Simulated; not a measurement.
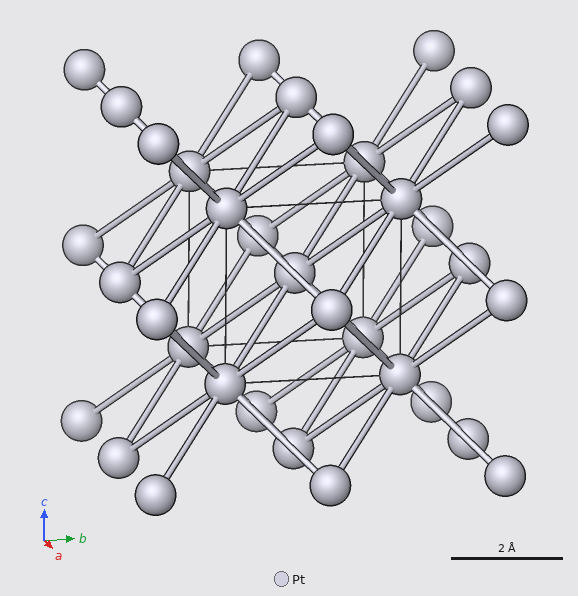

Structure drawing (ball-and-stick), viewed from a general direction. The drawn cell (a repeat of the simulation cell) is drawn as a box. Outside the box, the atoms bonded to those within are drawn.

Pt, a = 3.29 Å, b = 3.23 Å, c = 3.27 Å, α = 89.62°, β = 87.79°, γ = 91.07°.

The numbers come from DFT PBE, scalar-relativistic, plane waves, PAW, using cutoff 420 eV, k-points about 0.17 Å⁻¹ apart, Gaussian smearing of 0.1 eV, no spin polarisation.

Is it conducting or gapped at this level?

Answer. No gap: in this calculation bands cross the Fermi level.

State the hydrostatic pressure.

Answer. The computed pressure is -16.8 GPa (stretched: it would shrink). The stress isn't hydrostatic: its largest component is 17.4 GPa in size.

Source of the structure: a structure listed in the Materials Project. The cell was then strained or its atoms displaced on purpose. It went into a calculation with the program.

At this level of theory the cell isn't at rest (stretched, at -17 GPa), so its distances can differ from those at equilibrium, the more so the softer the solid.

Run time: the PBE single point behind this took 49 s of wall time on one thread (processor not recorded). Command: `dft run input.yaml --threads 1 --pin off --max-ram 1331MiB --backend cpu --events-out ev --progress --plain --runs-dir out`. The program was a development build.
